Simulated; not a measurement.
System: TaN, space group P6/mmm (No. 191).

The given structure:
```yaml
crystal:
  lattice:
    - [5.18500, 0.00000, 0.00000]
    - [-2.59250, 4.49030, 0.00000]
    - [0.00000, 0.00000, 2.90800]
  atoms:
    - { symbol: Ta, position: [0.00000, 0.00000, 0.00000] }
    - { symbol: Ta, position: [0.33333, 0.66667, 0.50000] }
    - { symbol: Ta, position: [0.66667, 0.33333, 0.50000] }
    - { symbol: N, position: [0.50000, 0.00000, 0.00000] }
    - { symbol: N, position: [0.50000, 0.50000, 0.00000] }
    - { symbol: N, position: [0.00000, 0.50000, 0.00000] }
```

Calculation: periodic Kohn-Sham DFT of a crystal at fixed atoms, scaled to the stated factor times the given cell; pressure positive in compression, energy less spherical unpolarised free atoms. Level: PBE.

```json
{"setting": "method", "value": "all-electron LAPW"}
{"setting": "relativity", "value": "scalar"}
{"setting": "k mesh", "value": "5×5×8"}
{"setting": "occupations", "value": "Fermi–Dirac"}
{"setting": "smearing width", "value": "0.03 eV"}
{"setting": "basis error target", "value": "0.5 (meV/atom)"}
{"setting": "nucleus", "value": "Gaussian"}
```

V(given) is 11.28 Å³/atom.

What does the calculation give for the energy less free atoms and pressure against V/V(given)? The V/V(given) takes the values 0.96, 0.99, 1.02, 1.06.

The energy less free atoms is −9.7200 eV/atom at V/V(given) 0.96 and −9.7747 eV/atom at 1.06; the lowest computed point is at V/V(given) 1.02 (−9.7799 eV/atom), and no other minimum shows among the points. The pressure falls from 25.5 GPa at V/V(given) 0.96 to −7.2 GPa at 1.06, and changes sign near 1.03.

```
V/V(given)  energy less free atoms (eV/atom)  pressure (GPa)
      0.96                           -9.7200            25.5
      0.99                           -9.7613            13.9
      1.02                           -9.7799             3.9
      1.06                           -9.7747            -7.2
```

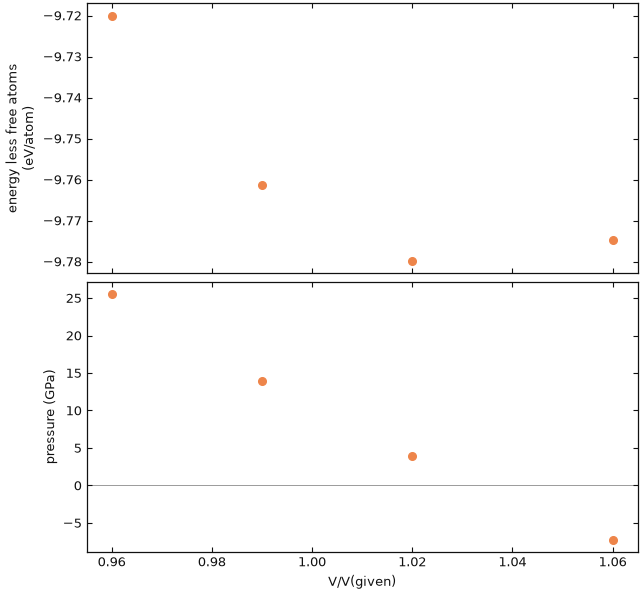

Caveats: no spin-orbit coupling on heavy atoms; the atomic fractions, and in a volume scan the shape, are frozen while scaling, which makes layered, chain and framework solids too stiff.

Timing: 4 timed runs behind this (inputs of 6 atoms) needed 92 to 96 s of wall time each, on 2 threads of Arm Neoverse V2. Launch command: `dft run input.yaml --threads 2 --pin off --max-ram 6144MiB --backend cpu --events-out ev --progress --plain --runs-dir out`. The hosts were shared, so the times are rough. The program was a development build.
